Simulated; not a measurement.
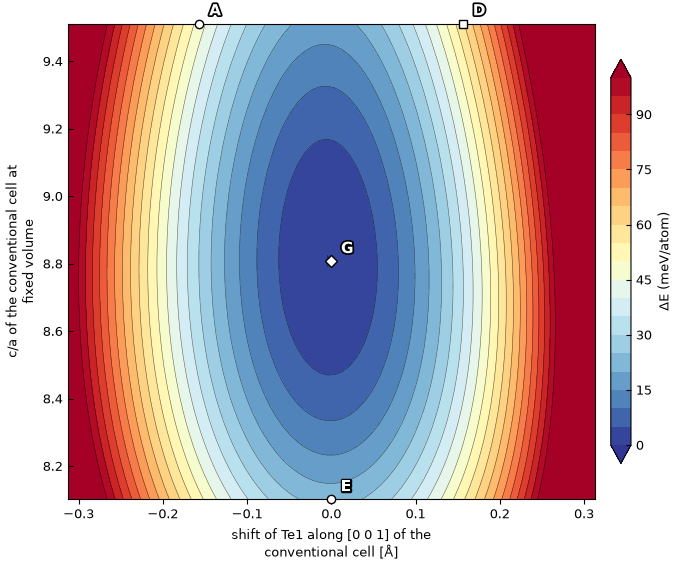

Te₄Pt₃ (R-3m, No. 166; 7 atoms in the cell). The energy is mapped over a free internal coordinate and the cell. First axis: shift of Te1 along [0 0 1] of the conventional cell, Cartesian (0 0 1), its symmetry partners moved as symmetry demands (measured in the relaxed cell). Second axis: c/a of the conventional cell at fixed volume. Nothing is relaxed (all other coordinates fixed). The grid has 5 × 5 points. Points are written as (first, second). Energies: meV/atom, counted from the lowest grid point. All numbers below come from DFT PBEsol, scalar-relativistic, plane waves, PAW. Settings: cutoff 420 eV, k-mesh 12×12×12, gaussian smearing 0.15 eV, no spin polarisation.

In the figure: filled contours, one colour for all values above the top of the scale, lettered points. Between grid points the surface is interpolated.

**Is G the lowest point of the computed grid?**

Yes. G, at (0.000 Å, 8.807), has the lowest energy of the grid.

**Rank the lettered points by energy, lowest first.**

G (0 meV/atom), E (23 meV/atom), A (48 meV/atom), D (59 meV/atom).

PAW datasets: the set soft_1.

Time and hardware: the run behind this (7 atoms in its input) needed 24 min (wall time) on 4 threads of Arm Neoverse N1. Command: `dft run input.yaml --threads 4 --pin off --max-ram 8192MiB --backend cpu --events-out ev --progress --plain --runs-dir out`. The host was shared with other jobs. The program was a development build.
